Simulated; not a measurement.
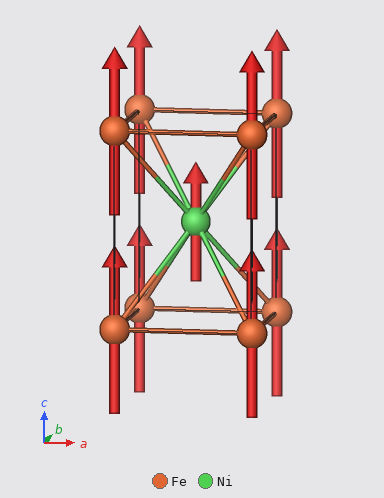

Crystal structure, ball-and-stick style, seen slightly off an axis. Atoms at the boundary of the simulation cell (the box) are drawn once for each face, edge or corner they touch. Arrows are the site magnetic moments above 0.25 μB; longer means larger, and red and blue are up and down (without spin-orbit coupling the axis itself is arbitrary).

This is the state reached for FeNi. Run with an electronic-structure code, DFT PBE, scalar-relativistic, plane waves, PAW and these settings: plane-wave cutoff 420 eV, a 16×16×12 grid in reciprocal space, Gaussian smearing of 0.1 eV, collinear spins.

Q: What do the arrows say about the order?

A: Ferromagnetic (within this cell). Site moments: 1 Fe +2.4 μB and 1 Ni +0.7 μB. The net spin moment of the whole cell is 3.0 μB.

Starting structure: a structure listed in the Materials Project. It was relaxed with the program, DFT PBE, scalar-relativistic, plane waves, PAW under a constraint or pressure on the cell, so some stress remains.

At this level of theory the cell isn't at rest (compressed, at 25 GPa), so its distances can differ from those at equilibrium, the more so the softer the solid, and its magnetic state may change on relaxation.

The run behind this (2 atoms in its input) needed 2.4 min of wall time on one thread (processor not recorded). The program was a development build.
